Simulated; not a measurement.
A series of calculations on PtS2

## 1. Relaxation

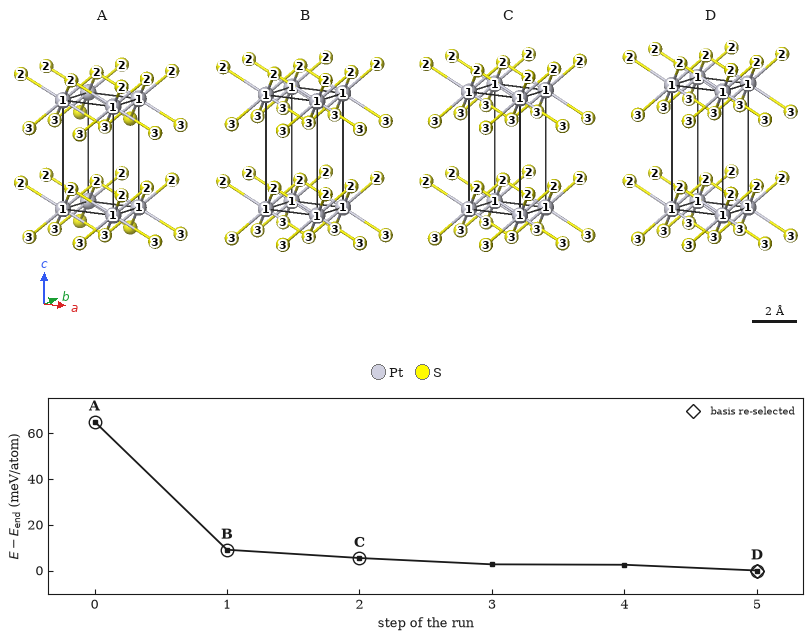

Frames of a relaxation of solid PtS2 (set up in P-3m1) (coarse preliminary run), marked on the history of the run. A ball-and-stick model of the cell of the calculation, seen slightly off an axis.

Theory: DFT PBE, scalar-relativistic, plane waves, PAW.

Input
```yaml
crystal:
  lattice:
    - [3.5432, 0.0, 0.0]
    - [-1.7716, 3.0685012107, 0.0]
    - [0.0, 0.0, 5.0388]
  atoms:
    - { symbol: Pt, position: [0.0, 0.0, 0.0] }
    - { symbol: S, position: [0.3333333333, 0.6666666667, 0.227] }
    - { symbol: S, position: [0.6666666667, 0.3333333333, 0.773] }
basis:
  ecutwfc: 420
kpoints:
  mp_grid: { grid: [6, 6, 4] }
hamiltonian:
  xc: pbe
scf:
  occupations: { method: gaussian, width: 0.1 }
output:
  forces: true
  stress: true
  eigenvalues: true
relax:
  adjacent_minimum: "off"
  f_tol: 0.05
  max_steps: 80
  cell: { stress_tol: 0.5 }
```

Command:
```bash
dft run input.yaml --threads 1 --pin off --max-ram 3072MiB --backend cpu --events-out ev --progress --plain --runs-dir out
```

Q: What happens along the run?

A: Over 4 accepted moves (5 points after the start) the energy falls by 65.1 meV per atom. Largest force component: 1.3 eV/Å at the start, 0.026 eV/Å at the end. Pressure: 11.63 GPa at the start and 0.29 GPa at the end. The SCF was repeated once at an unchanged geometry on a basis and grid sized afresh for the cell, which shifted the energy by 2.5 meV per atom at most. The largest moves relative to the cell, 0.078 Å, are those of S2 and S3. S3 goes along +c. Pt stays in place. The drawn cell changes as follows: a = b 3.543 → 3.579 Å (+1.0 %), c 5.039 → 5.742 Å (+13.9 %); the volume changes by +16.3 %. Near-neighbour distances that change, for instance: Pt1–S2 2.344 → 2.402 Å. The space group stays P-3m1 (No. 164). The run took 11 s on 1 thread of Arm Neoverse V1, with other jobs on the host, peak memory 0.32 GiB. Energy changes below include the shifts from bases selected anew. From step 0 to 1: volume +8.9 %, energy −56.0 meV per atom. From step 1 to 2: S atoms move most (0.03 Å), volume +2.0 %, energy −3.6 meV per atom. From step 2 to 5: S atoms move most (0.06 Å), volume +4.6 %, energy −5.5 meV per atom.

```csv
step,"E − E(0), meV/atom","largest force component, eV/Å","pressure, GPa","volume, Å³/atom",note
0,0.00,1.2588,11.63,18.261,
1,-56.01,0.0671,-0.42,19.894,
2,-59.63,0.0441,-0.10,20.297,
3,-62.40,0.0837,0.40,21.116,
4,-62.58,0.0236,0.08,21.229,
5,-65.09,0.0264,0.29,21.229,"same geometry, new basis"
```

Limits of the set-up: without a dispersion correction the spacing of layers or molecules that only dispersion holds together is unreliable.

## 2. Relaxation

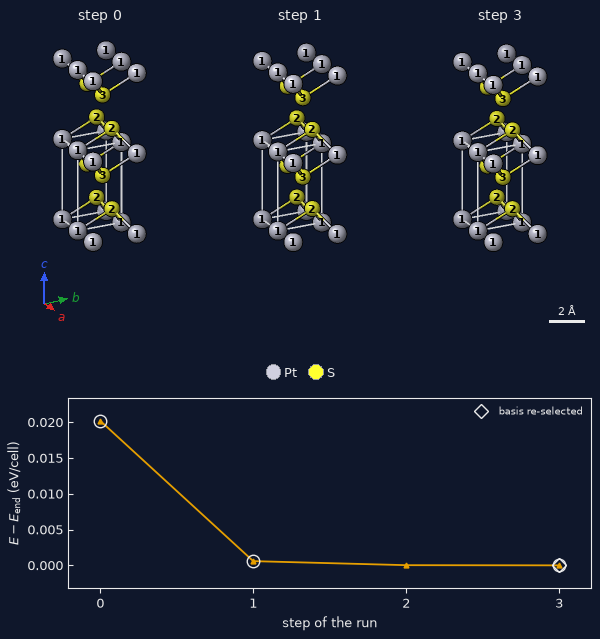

Frames of a relaxation of crystalline PtS2 (set up in P-3m1), marked on the history of the run. Style: ball-and-stick. Shown: the cell of the calculation, repeated 2 × 1 × 2 with one cell outlined, slightly off an axis.

Case: volume × 0.97, shape and atoms relaxed.

All numbers below come from DFT PBEsol, scalar-relativistic, plane waves, PAW.

Input file:
```yaml
crystal:
  lattice:
    - [3.5354781962, 0.0, 0.0]
    - [-1.7677390981, 3.0618139324, 0.0]
    - [0.0, 0.0, 4.7190726583]
  atoms:
    - { symbol: Pt, position: [0.0, 0.0, 0.0] }
    - { symbol: S, position: [0.3333333333, 0.6666666667, 0.2510159186] }
    - { symbol: S, position: [0.6666666667, 0.3333333333, 0.7489840814] }
basis:
  ecutwfc: 420
kpoints:
  mp_grid: { grid: [12, 12, 8] }
hamiltonian:
  xc: pbesol
scf:
  occupations: { method: gaussian, width: 0.02 }
output:
  forces: true
  stress: true
  eigenvalues: true
relax:
  adjacent_minimum: "off"
  f_tol: 0.01
  max_steps: 30
  cell: { stress_tol: 0.1, fix: [volume] }
```

Launched with:
```bash
dft run input.yaml --threads 1 --pin off --max-ram 2560MiB --backend cpu --events-out ev --progress --plain --runs-dir out
```

### What happens along the run?

After 2 accepted moves (3 points after the start) the energy has fallen by 20.2 meV per cell of the calculation. Largest force component: 0.4 eV/Å at the start, 0.0088 eV/Å at the end. Pressure: 4.97 GPa at the start and 0.81 GPa at the end. The SCF was repeated once at an unchanged geometry on a basis and grid sized afresh for the cell, which shifted the energy by less than 0.05 meV per cell of the calculation at most. The largest moves relative to the cell, 0.033 Å, are those of S2 and S3. S2 goes along +c. Pt stays in place. The drawn cell changes at constant volume: a = b 3.535 → 3.573 Å (+1.1 %), c 4.719 → 4.620 Å (−2.1 %). Among the contacts that change: Pt1–S2 2.360 → 2.383 Å. The space group stays P-3m1 (No. 164). From step 0 to 1: S atoms move most (0.03 Å), energy −19.6 meV per cell of the calculation. From step 1 to 3: energy −0.6 meV per cell of the calculation.

```csv
step,"E − E(0), meV/atom","largest force component, eV/Å","pressure, GPa",note
0,0.00,0.4002,4.97,
1,-6.53,0.0055,1.22,
2,-6.72,0.0089,0.81,
3,-6.73,0.0088,0.81,"same geometry, new basis"
```

Limits of the set-up: without a dispersion correction the spacing of layers or molecules that only dispersion holds together is unreliable.

## 3. A change

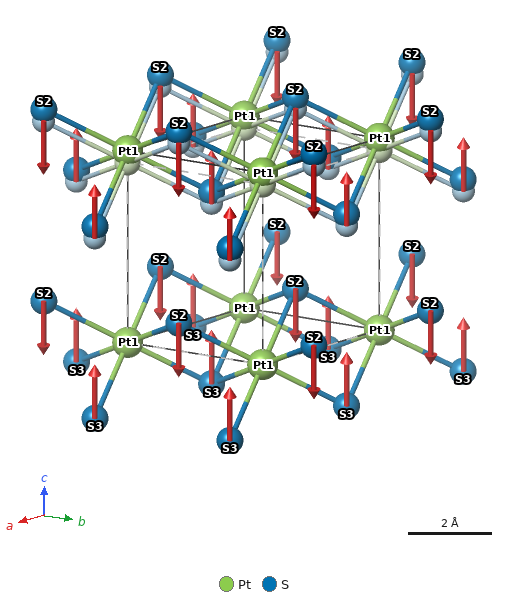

Crystalline PtS$_{2}$ (set up in P-3m1), drawn pale, and a changed version of it, drawn solid. The red arrows show how the atoms are displaced (without the part that the change of the cell carries along), magnified 20 times. The picture is a ball-and-stick view of the cell of the calculation, seen from a free direction.

These are results of DFT PBEsol, scalar-relativistic, plane waves, PAW, not measurements. Set-up: plane-wave cutoff 420 eV; k-point mesh 12 × 12 × 8; occupations gaussian; smearing width 0.02 eV; no spin polarisation.

> Describe the change and its computed effect.

The volume is changed by +6.0 %. The cell's shape and the atoms are relaxed at that volume. It costs 2.5 meV per atom. The pressure goes from 0.0 to −0.6 GPa. The volume changes by +6.0 %, with a = b 3.572 → 3.565 Å (−0.2 %), c 4.767 → 5.071 Å (+6.4 %). The largest moves relative to the cell, 0.071 Å, are those of S2 and S3. S3 goes along +c. Pt stays in place. The space group stays P-3m1 (No. 164).

Limits of the set-up: without a dispersion correction the spacing of layers or molecules that only dispersion holds together is unreliable.
